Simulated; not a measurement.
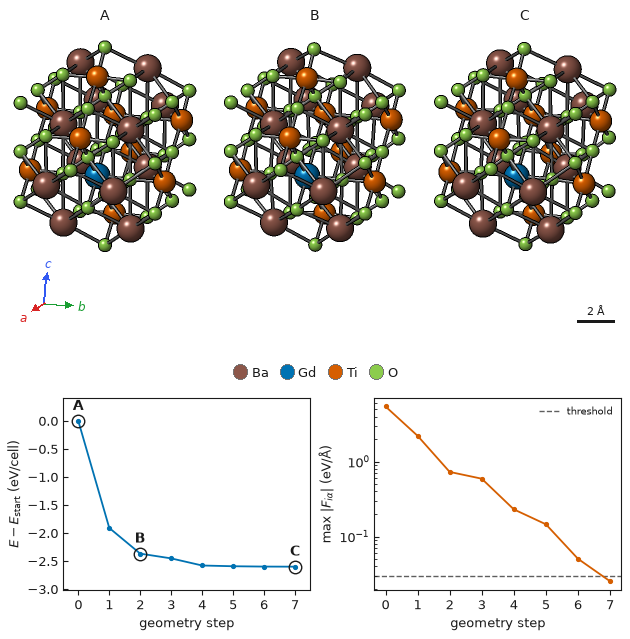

Frames of a relaxation of a defect cell of composition Ba6GdTi5O18, marked on the history of the run. The picture is a ball-and-stick view of the atoms within 5.8 Å of the atom that moves most (axes of the conventional cell (2 times the calculation's cell) (origin shifted)), seen slightly off an axis. Lengths and directions refer to the drawn axes.

Theory: DFT PBEsol, scalar-relativistic, plane waves, PAW.

Input file:
```yaml
crystal:
  lattice:
    - [-3.9499158404, 0.0, -5.6773134593]
    - [3.9499158404, 0.0, -5.6773134593]
    - [0.0, -8.485353765, -2.8386567297]
  atoms:
    - { symbol: Ba, position: [0.3315173702, 0.3315173702, 0.6666666667] }
    - { symbol: Ba, position: [0.1648507035, 0.1648507035, 0.3333333333] }
    - { symbol: Ba, position: [0.8315173702, 0.8315173702, 0.6666666667] }
    - { symbol: Ba, position: [0.9981840368, 0.9981840368, 1.0] }
    - { symbol: Ba, position: [0.6648507035, 0.6648507035, 0.3333333333] }
    - { symbol: Ba, position: [0.4981840368, 0.4981840368, 0.0] }
    - { symbol: Gd, position: [0.3250937907, 0.8250937907, 0.6666666667], spin: 7.0 }
    - { symbol: Ti, position: [0.1584271241, 0.6584271241, 0.3333333333] }
    - { symbol: Ti, position: [0.8250937907, 0.3250937907, 0.6666666667] }
    - { symbol: Ti, position: [0.9917604574, 0.4917604574, 0.0] }
    - { symbol: Ti, position: [0.6584271241, 0.1584271241, 0.3333333333] }
    - { symbol: Ti, position: [0.4917604574, 0.9917604574, 0.0] }
    - { symbol: O, position: [0.2563127585, 0.7563127585, 0.5029473965] }
    - { symbol: O, position: [0.0896460918, 0.5896460918, 0.1696140632] }
    - { symbol: O, position: [0.7563127585, 0.2563127585, 0.5029473965] }
    - { symbol: O, position: [0.9229794251, 0.4229794251, 0.8362807299] }
    - { symbol: O, position: [0.5896460918, 0.0896460918, 0.1696140632] }
    - { symbol: O, position: [0.4229794251, 0.9229794251, 0.8362807299] }
    - { symbol: O, position: [0.1744531234, 0.6744531234, 0.8303859368] }
    - { symbol: O, position: [0.0077864567, 0.5077864567, 0.4970526035] }
    - { symbol: O, position: [0.6744531234, 0.1744531234, 0.8303859368] }
    - { symbol: O, position: [0.8411197901, 0.3411197901, 0.1637192701] }
    - { symbol: O, position: [0.5077864567, 0.0077864567, 0.4970526035] }
    - { symbol: O, position: [0.3411197901, 0.8411197901, 0.1637192701] }
    - { symbol: O, position: [0.5893396239, 0.5893396239, 0.6666666667] }
    - { symbol: O, position: [0.4226729572, 0.4226729572, 0.3333333333] }
    - { symbol: O, position: [0.0893396239, 0.0893396239, 0.6666666667] }
    - { symbol: O, position: [0.2560062905, 0.2560062905, 0.0] }
    - { symbol: O, position: [0.9226729572, 0.9226729572, 0.3333333333] }
    - { symbol: O, position: [0.7560062905, 0.7560062905, 0.0] }
  host:
    lattice:
      - [3.9499158404, 0.0, 0.0]
      - [0.0, 2.828451255, 2.8386567297]
      - [0.0, -2.828451255, 2.8386567297]
    atoms:
      - { symbol: Ba, position: [0.0, 0.0036319263, 0.0036319263] }
      - { symbol: Ti, position: [0.5, 0.5164790852, 0.5164790852] }
      - { symbol: O, position: [0.5, 0.98147969, 0.4903218796] }
      - { symbol: O, position: [0.5, 0.4903218796, 0.98147969] }
      - { symbol: O, position: [0.0, 0.4879874189, 0.4879874189] }
basis:
  ecutwfc: 420
  xc_grid: 2
kpoints:
  mp_grid: { grid: [2, 2, 2], shift: [0.5, 0.5, 0.5] }
hamiltonian:
  xc: pbesol
scf:
  occupations: { method: gaussian, width: 0.02 }
  lower_state_search: "off"
output:
  forces: true
  stress: false
  eigenvalues: true
  populations: true
  hubbard: { sites: [{ species: Gd, l: f }] }
  charged_corrections: { defect_position: [0.32509379, 0.82509379, 0.66666667] }
  write_density: true
  write_potential: true
  elf: true
  volumetric_format: npy
magnetization:
  spin_polarized: true
relax:
  adjacent_minimum: "off"
  f_tol: 0.03
  max_steps: 40
```

Launched with:
```bash
dft run input.yaml --threads 8 --pin off --max-ram 16384MiB --backend cpu --events-out ev --progress --plain --runs-dir out
```

Question: Describe the path.

Answer: The largest moves, 0.24 Å, are those of O13 and O19. O13 goes along [−1 0 2]. Largest moves by element: O 0.24 Å, Ti 0.16 Å, Gd 0.12 Å, Ba 0.06 Å. The cell stays as it was. Some distances before and after: Gd7–O13 1.866 → 2.190 Å, Gd7–O19 1.866 → 2.179 Å, Ti8–O13 2.147 → 1.859 Å, Ti10–O19 2.147 → 1.871 Å. Among the angles between lasting bonds that change: Ba1–O19–Ti10 86.1° → 93.9°, O17–Ti11–O23 96.2° → 88.8°, O25–Gd7–O27 170.6° → 178.1°. Over 7 geometry steps the energy falls by 2.597 eV per cell of the calculation. The largest force component goes from 5.5 to 0.025 eV/Å. From step 0 to 2: O atoms move most (0.22 Å), energy −2.364 eV per cell of the calculation. From step 2 to 7: Ti10 moves most (0.14 Å), energy −0.232 eV per cell of the calculation.

```csv
step,"E − E(0), meV/atom","largest force component, eV/Å"
0,0.00,5.4584
1,-63.54,2.2151
2,-78.81,0.7299
3,-81.63,0.5923
4,-85.86,0.2307
5,-86.30,0.1457
6,-86.50,0.0505
7,-86.56,0.0253
```

Limits of the set-up: the k-point mesh may be coarse for a cell with partly filled bands; the periodic images lie only 6.9 Å apart, so the values are limited by the cell's size.

The PBEsol relaxation behind this (30 atoms in its input) needed 58 s of wall time on 8 threads of Intel Xeon Platinum 8581C (Emerald Rapids), with a peak memory of 2 GiB. The machine was shared, and the program was a development build.
